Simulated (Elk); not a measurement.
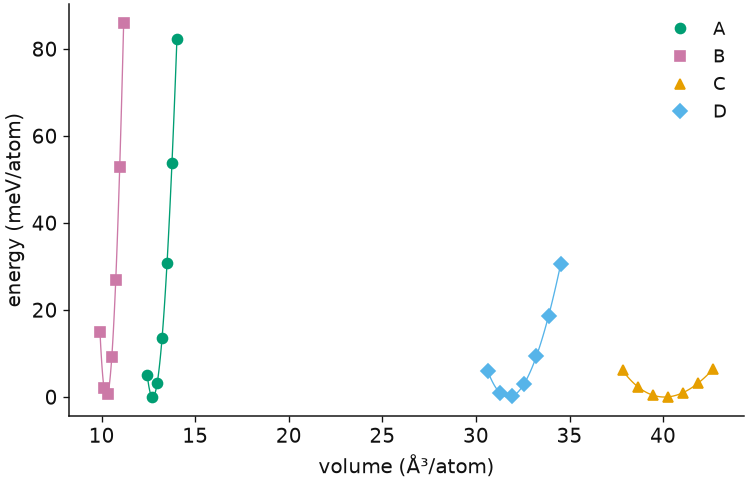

The plot gives the computed energy against volume, with one curve for each compound, for BaS, RbBr, WC and ZrC (all in space group Fm-3m (No. 225)). The labels are replaced by letters.

Calculation (Elk 11.2.3 (patched build)): all-electron LAPW DFT, no spin polarisation; energies at scaled volumes of the given cell, shape and fractions fixed, counted from the fit's minimum, third-order Birch-Murnaghan fit. Level: PBEsol.

occupations Fermi–Dirac; smearing width 0.05 eV; potentials APW+lo converged.

**Which letter stands for which compound?**

A: ZrC; B: WC; C: RbBr; D: BaS.

Run times: 4 timed runs behind this (inputs of 2 atoms) needed 4.5 to 7.2 min of wall time each, on 2 threads of Arm Neoverse V1 or Intel Xeon Platinum 8488C (Sapphire Rapids). The hosts were shared with other jobs.
